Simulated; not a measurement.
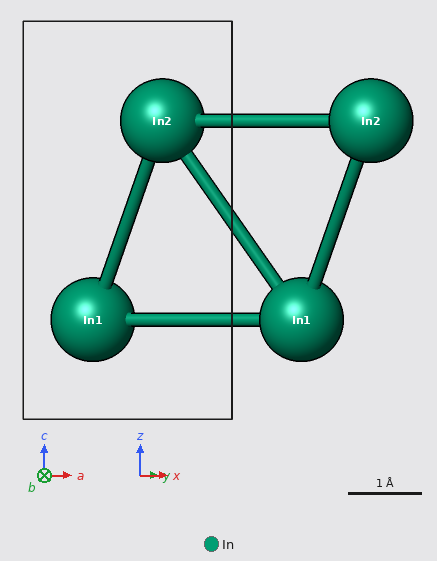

A crystal of In (P6_3/mmc): the ratio of the cell's length along z to its lengths across, counted as 1 for the reference, is changed at fixed volume (a c/a path), with the atoms kept at their fractional coordinates. x, y and z are the Cartesian axes of the input. The picture shows the reference cell. A ball-and-stick model of the cell of the calculation, repeated 2 × 2 × 1 with one cell outlined, seen along the b axis.

The calculation used an electronic-structure code, DFT LDA, scalar-relativistic, plane waves, PAW. Settings: plane-wave cutoff 420 eV; k-point mesh 18 × 18 × 10; occupations gaussian; smearing width 0.15 eV; no spin polarisation. Energies (free energies at the smearing named) are counted from the cell as listed in its source, which wasn't relaxed.

The input:
```yaml
crystal:
  lattice:
    - [3.335484782, 0.0, 0.0]
    - [-1.667742391, 2.8886145552, 0.0]
    - [0.0, 0.0, 5.50914292]
  atoms:
    - { symbol: In, position: [0.3333333333, 0.6666666667, 0.25] }
    - { symbol: In, position: [0.6666666667, 0.3333333333, 0.75] }
basis:
  ecutwfc: 420
kpoints:
  mp_grid: { grid: [18, 18, 10] }
hamiltonian:
  xc: lda
scf:
  occupations: { method: gaussian, width: 0.15 }
output:
  forces: true
  stress: true
  eigenvalues: true
```

Launched with:
```bash
dft run input.yaml --threads 1 --pin off --max-ram 1228MiB --backend cpu --events-out ev --progress --plain --runs-dir out
```

### What energies does the calculation give (the relative ratio: 0.80, 0.85, 0.92, 0.96, 1.00, 1.05, 1.10, 1.20, 1.30)?

```
axial ratio over its reference value  E − E(ref) (meV/atom)
                                0.80                   20.7
                                0.85                    8.9
                                0.92                    3.7
                                0.96                    0.2
                                1.00                    0.0
                                1.05                    1.8
                                1.10                    7.8
                                1.20                   40.8
                                1.30                   92.9
```

Of the computed points the lowest is at the relative ratio 1.00, 0.0 meV/atom. The unrelaxed reference is under a pressure of −2.8 GPa. The distortion keeps the space group P6_3/mmc. At the relative ratio 1.30 the cell of the drawing goes a 3.335 → 3.056 Å, b 3.335 → 3.056 Å, c 5.509 → 6.562 Å.

As a plot:

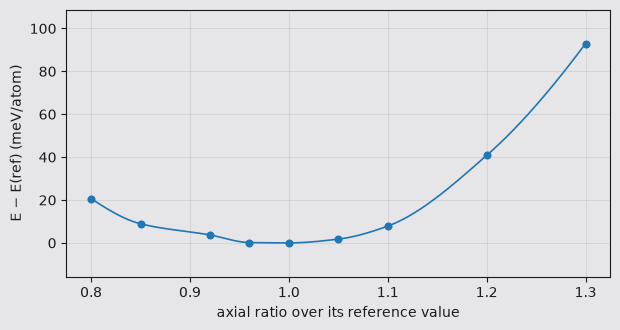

Timing: 9 of the runs behind this (LDA single point; inputs of 2 atoms) needed 11 to 12 s of wall time each (median 11 s), on one thread (processor not recorded). The program was a development build.
